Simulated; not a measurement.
The coordinates of a crystal:

Space group P-3m1 (No. 164). a = 3.574 Å, b = 3.574 Å, c = 6.303 Å, α = 90.00°, β = 90.00°, γ = 120.00°
| atom | site | symmetry | x | y | z |
| --- | --- | --- | --- | --- | --- |
| Li | 1b | -3m. | 0.0000 | 0.0000 | 0.5000 |
| V | 1a | -3m. | 0.0000 | 0.0000 | 0.0000 |
| S | 2d | 3m. | 0.3333 | 0.6667 | 0.2187 |

Question: Describe what this structure looks like.

Answer: Formula: LiVS$_{2}$. It is primitive hexagonal, space group P-3m1 (No. 164). One cell contains 1 Li, 1 V, 2 S, 4 atoms in all. The polyhedra are VS6 octahedra; they share edges. Each Li has six S in a distorted octahedral arrangement at 2.72 Å. Each V atom is coordinated by six S in an octahedral arrangement at 2.48 Å. S sits among three Li and three V in a distorted trigonal prismatic arrangement (2.72 Å to Li, 2.48 Å to V). With all bonds counted the structure is a three-dimensional framework. Leaving out the bonds to Li, what remains is VS2 layers parallel to (001).

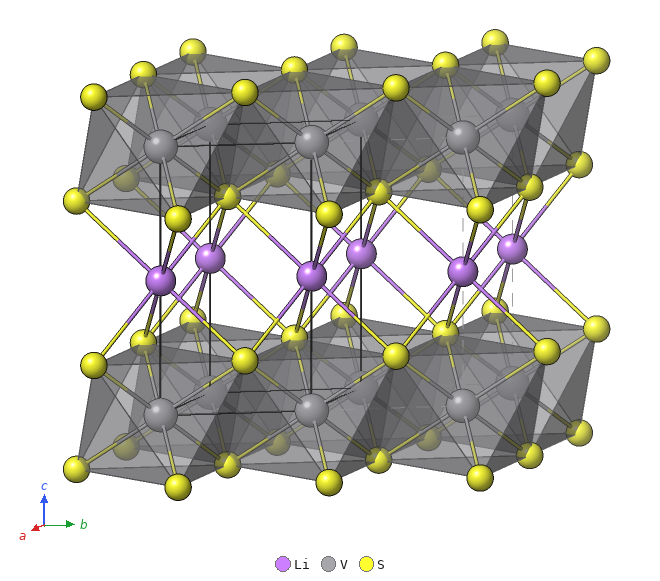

Drawn in the polyhedral manner and seen slightly off an axis. The picture spans 1×2×1 cells, one conventional unit cell being drawn with solid lines. A few atoms beyond the faces are included. Colours: lithium purple, vanadium grey, sulfur yellow.

Starting structure: a structure based on an entry of the Crystallography Open Database. It was relaxed at fixed volume with DFT PBE, scalar-relativistic, plane waves, PAW.

At this level of theory the cell isn't at rest (stretched, at -5 GPa), so its distances can differ from those at equilibrium, the more so the softer the solid.

The PBE fixed-volume relaxation behind this (4 atoms in its input) needed 2.1 min on one thread of Arm Neoverse V2. Command: `dft run input.yaml --threads 1 --pin off --max-ram 2560MiB --backend cpu --events-out ev --progress --plain --runs-dir out`. The host was shared with other jobs. The program was a development build.
